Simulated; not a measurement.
System: PtRh, space group R-3m (No. 166).

Starting cell:
```yaml
crystal:
  lattice:
    - [1.36320, 0.78710, 4.43410]
    - [-1.36320, 0.78710, 4.43410]
    - [0.00000, -1.57410, 4.43410]
  atoms:
    - { symbol: Rh, position: [0.50000, 0.50000, 0.50000] }
    - { symbol: Pt, position: [0.00000, 0.00000, 0.00000] }
```

Input of one of the runs behind the figure:
```
crystal:
  lattice:
    - [1.3513237106, 0.7801871081, 4.3958408712]
    - [-1.3513237106, 0.7801871081, 4.3958408712]
    - [0.0, -1.5603742162, 4.3958408712]
  atoms:
    - { symbol: Rh, position: [0.5, 0.5, 0.5] }
    - { symbol: Pt, position: [0.0, 0.0, 0.0] }
basis:
  ecutwfc: 420
kpoints:
  mp_grid: { grid: [18, 18, 18] }
hamiltonian:
  xc: pbesol
scf:
  occupations: { method: gaussian, width: 0.1 }
output:
  forces: true
  stress: true
  eigenvalues: true
relax:
  adjacent_minimum: "off"
  f_tol: 0.008
  max_steps: 50
  cell: { stress_tol: 0.08, p_target: 8.0 }
```

Calculation: volume, enthalpy and cell of a crystal along a series of hydrostatic pressures at zero temperature, keeping its symmetry; changes are against the given cell; the k mesh follows the cell and the gap; plane waves with PAW datasets, Γ-centred k mesh; energies extrapolated to zero smearing. Level: PBEsol, no spin polarisation.

wave cutoff 420 eV; occupations Gaussian; k mesh at zero pressure 18×18×18; smearing width at zero pressure 0.1 eV.

The change of b equals the change of a; the change of c equals the change of a.

Describe the result: the volume change, change of a and enthalpy change against applied pressure. The applied pressure takes the values −3, 0, 3, 8, 15, 30, 60 GPa.

The volume change falls from 1.06 % at applied pressure −3 GPa to −13.26 % at 60 GPa. The change of a falls from 0.35 % at applied pressure −3 GPa to −4.58 % at 60 GPa. The enthalpy change rises from −0.27 eV/atom at applied pressure −3 GPa to 4.94 eV/atom at 60 GPa. The solid is metallic at every point.

```csv
applied pressure (GPa),volume change (%),change of a (%),enthalpy change (eV/atom)
-3,1.06,0.35,-0.27
0,0.00,0.00,0.00
3,-0.99,-0.33,0.27
8,-2.53,-0.84,0.70
15,-4.46,-1.49,1.30
30,-7.96,-2.69,2.56
60,-13.26,-4.58,4.94
```

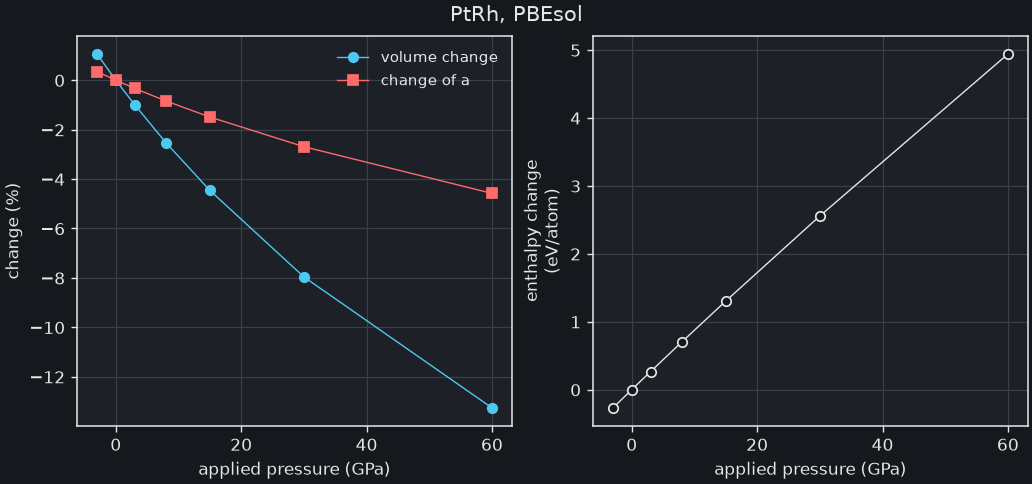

Run times: 7 timed runs behind this (inputs of 2 atoms) needed 58 to 92 s of wall time each (median 60 s), on one thread (processor not recorded). Of these: PBEsol cell relaxation, 92 s. The program was a development build.
